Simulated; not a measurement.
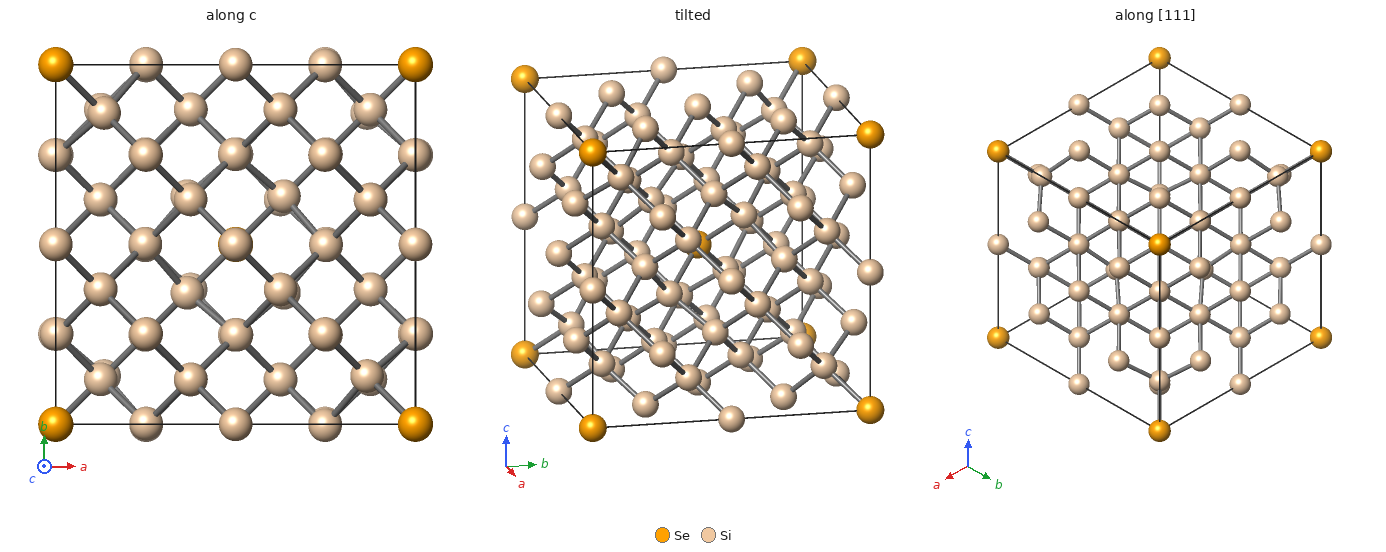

The crystal in a ball-and-stick representation, seen along the c axis, slightly off an axis and along [111]. The lines enclose the drawn cell (a repeat of the simulation cell); boundary atoms appear with their images. Cell: a = 10.868 Å, b = 10.868 Å, c = 10.868 Å, α = 90.00°, β = 90.00°, γ = 90.00°.

Explain the picture.

- The solid is Si31Se.
- Within 0.01 Å the space group is I-43m (No. 217), body-centred cubic.
- There are 64 atoms in the cell: 62 Si, 2 Se.
- Se sits among four Si in a tetrahedral arrangement at about 2.5 Å.
- The bonds build a three-dimensional framework.

The structure comes from a structure listed in the Materials Project, repeated into a supercell with a point defect put in. The atoms were relaxed in a fixed cell with the program, DFT PBEsol, scalar-relativistic, plane waves, PAW.

The PBEsol relaxation behind this (32 atoms in its input) needed 3.1 min of wall time on 4 threads of Arm Neoverse V1, with a peak memory of 1.9 GiB. The host was shared with other jobs. The program was a development build.
